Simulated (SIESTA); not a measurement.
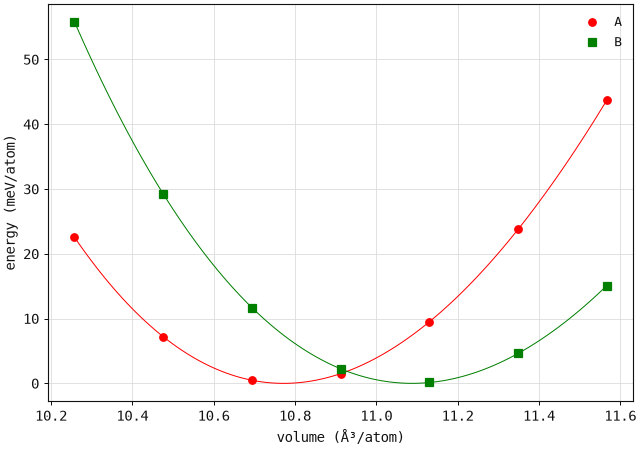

The figure compares two calculations of the energy against volume, each curve from its own zero. The first is for HfO₂, space group P4_2/nmc (No. 137).

The cell holds 6 atoms.

How it was computed, with SIESTA 5.4.2: DFT in numerical atomic orbitals with pseudopotentials, no spin polarisation; energies at scaled volumes of the given cell, shape and fractions fixed, counted from the fit's minimum, third-order Birch-Murnaghan fit. Level: LDA.

k mesh 6×6×4; occupations Fermi–Dirac; smearing width 0.05 eV; potentials PseudoDojo 0.4 standard, converted to PSML, two zetas on semicore shells; program settings basis DZP, mesh cutoff 800 Ry.

In the second, the level changes from LDA to PBEsol.

### Which of A and B is the second calculation, and what did the change do?

B. The equilibrium volume rises from 10.77 to 11.09 Å³/atom (+3.0 %) and the bulk modulus falls from 270 to 252 GPa (−6.7 %).

For both, limits of the calculation: mulliken charges mean little with such far-reaching orbitals; short basis over semicore shells; the atomic fractions, and in a volume scan the shape, are frozen while scaling, which makes layered, chain and framework solids too stiff.

V0 and the bulk modulus come from third-order Birch–Murnaghan fits.

Wall time of the runs with 6 atoms in the input: PBEsol single point (7 runs), 58 to 64 s each; LDA single point (7 runs), 4 to 5 min each; PBEsol equation of state, 7.1 min; LDA equation of state, 31 min. They ran on one thread of AMD EPYC 9R45 (Zen 5) or Intel Xeon at 2.5 GHz (Skylake/Cascade Lake). This isn't a like-for-like benchmark. The hosts were shared, so the times are rough.
